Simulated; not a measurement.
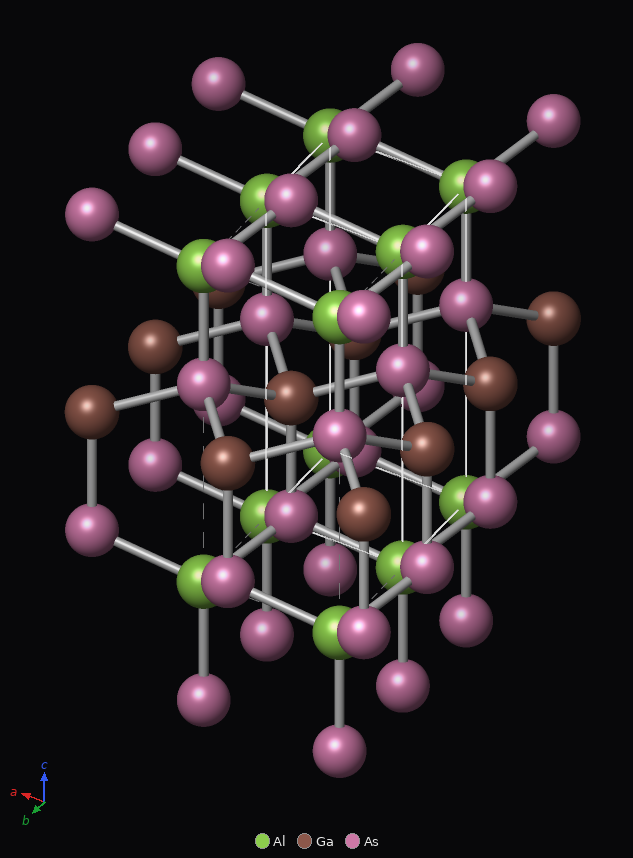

We look at a ball-and-stick model of the crystal from a general direction. The structure is repeated 1×2×1 times; solid lines mark one conventional unit cell. Neighbours across the faces are drawn wherever a bond reaches them.

AlGaAs₂, space group P3m1 (No. 156), a = 4.00 Å, b = 4.00 Å, c = 6.59 Å, α = 90.00°, β = 90.00°, γ = 120.00°.

Computational set-up: unnamed code, DFT r2SCAN, scalar-relativistic, plane waves, PAW, E_cut = 500 eV, a 12×12×4 mesh of k-points, Gaussian smearing of 0.02 eV, no spin polarisation.

Does it come out as a metal, or with a gap?

Answer. A semiconductor at this level, with a gap of 1.21 eV on the k-mesh (the true edges may lie between mesh points, so the gap can be somewhat smaller).

Source of the structure: a structure listed in the Materials Project, with elements exchanged, so it need not be a known form of the compound. What is shown is the relaxed result from DFT r2SCAN, scalar-relativistic, plane waves, PAW.

Cost: a run of the r2SCAN cell relaxation behind this (4 atoms in its input) took 2.1 min of wall time on one thread of Intel Xeon Platinum 8375C (Ice Lake), with a peak memory of 0.74 GiB. The host was shared with other jobs. The program was a development build.
